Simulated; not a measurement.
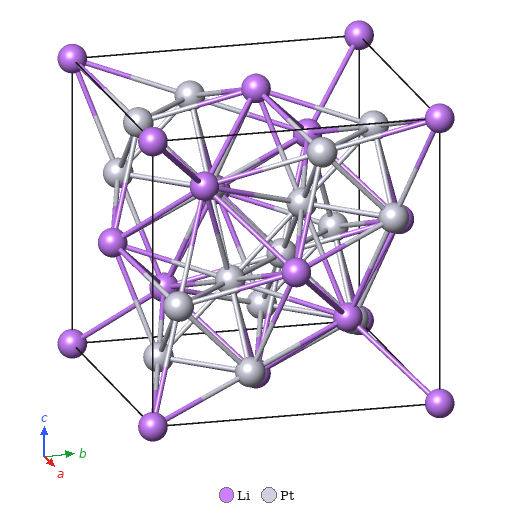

System: LiPt₂, space group Fd-3m (No. 227). The picture shows the conventional cell.

Structure:
```
Li Pt
1.0
     0.00000    3.67380    3.67380
     3.67380    0.00000    3.67380
     3.67380    3.67380    0.00000
Li Pt
2 4
Direct
  0.50000 0.50000 0.50000
  0.75000 0.75000 0.75000
  0.12500 0.12500 0.12500
  0.62500 0.12500 0.12500
  0.12500 0.12500 0.62500
  0.12500 0.62500 0.12500
```

How it was computed, with an electronic-structure code: volume, enthalpy and cell of a crystal along a series of hydrostatic pressures at zero temperature, keeping its symmetry; changes are against the given cell; the k mesh follows the cell and the gap; plane waves with PAW datasets, Γ-centred k mesh. Level: PBEsol, no spin polarisation.

| setting | value |
| --- | --- |
| wave cutoff | 420 eV |
| occupations | Gaussian |
| k mesh at zero pressure | 8×8×8 |
| smearing width at zero pressure | 0.1 eV |

The change of b equals the change of a; the change of c equals the change of a.

Describe the result: the volume change and change of a against applied pressure. The applied pressure takes the values −1, 0, 1, 4, 12, 25, 50, 90 GPa.

The volume change falls from 0.66 % at applied pressure −1 GPa to −24.99 % at 90 GPa. The change of a falls from 0.22 % at applied pressure −1 GPa to −9.14 % at 90 GPa. The solid is metallic at every point.

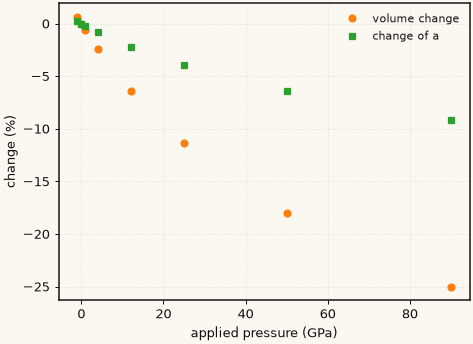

Caveats: far from the equilibrium volume.

Run times: 8 timed runs behind this (inputs of 6 atoms) took 13 to 37 s of wall time each (median 23 s), on one thread of Arm Neoverse V2 or Intel Xeon 6975P-C (Granite Rapids). For example: PBEsol cell relaxation, 15 s. Launch command: `dft run input.yaml --threads 1 --pin off --max-ram 2560MiB --backend cpu --events-out ev --progress --plain --runs-dir out`. The hosts were shared, and the program was a development build.
